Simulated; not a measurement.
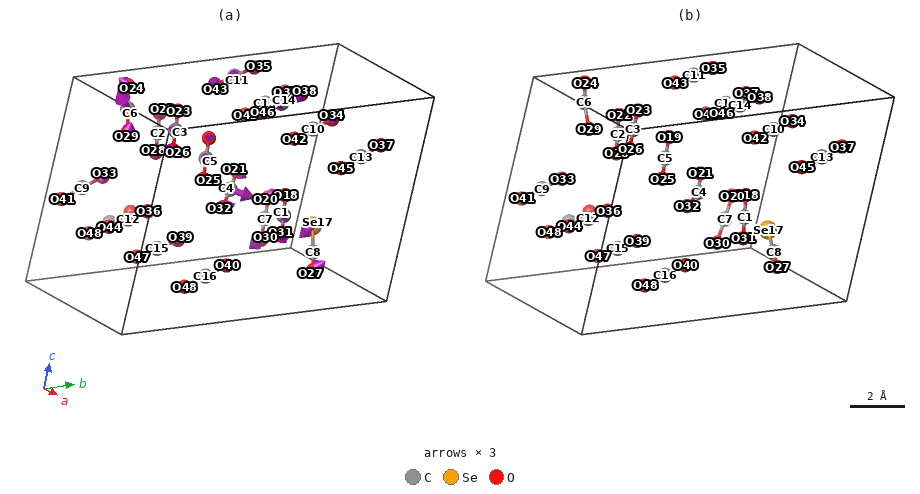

The structure of a defect cell of composition C$_{16}$SeO$_{31}$ (cell charge −1) before (left) and after (right) a relaxation, at one scale. The purple arrows give the displacements, 3 times their true length.

A ball-and-stick model of the cell of the calculation (origin shifted), seen slightly off an axis.

Case: Se on a O site (f), charge -1, atoms relaxed at the host's cell.

Level of theory: DFT PBE+D3(BJ), scalar-relativistic, plane waves, PAW. Settings: plane-wave cutoff 420 eV; k-point mesh 2 × 2 × 2; occupations gaussian; smearing width 0.01 eV; collinear spin; atoms relaxed in a fixed cell; force threshold 0.025 eV/Å; at most 45 steps.

Question: Describe what moved and what it gained.

Answer: The energy falls by 0.189 eV per cell of the calculation in 19 accepted moves (29 points after the start). The largest force component goes from 1.9 to 0.018 eV/Å. The line search rejected the trial steps at points 5, 10, 12, 15, 18, 22, 24, 26 of the run, counted from 0. 2 steps only repeated the SCF at the same geometry. The largest moves, 0.34 Å, are those of C4 and C6. C4 goes along [0 2 −1]. Largest moves by element: C 0.34 Å, Se 0.24 Å, O 0.23 Å. The cell doesn't change. Some distances before and after: C8–O27 1.167 → 1.202 Å, C4–O21 1.170 → 1.191 Å, C8–Se17 1.707 → 1.726 Å. Among the angles between lasting bonds that change: O21–C4–O32 179.9° → 160.0°, O23–C3–O26 180.0° → 177.9°. Cost: 29 min on 4 threads of Arm Neoverse V1, on a shared host, peak memory 3.5 GiB.

Limits of the set-up: the cell is charged, on a uniform background, and energies carry no finite-size correction.
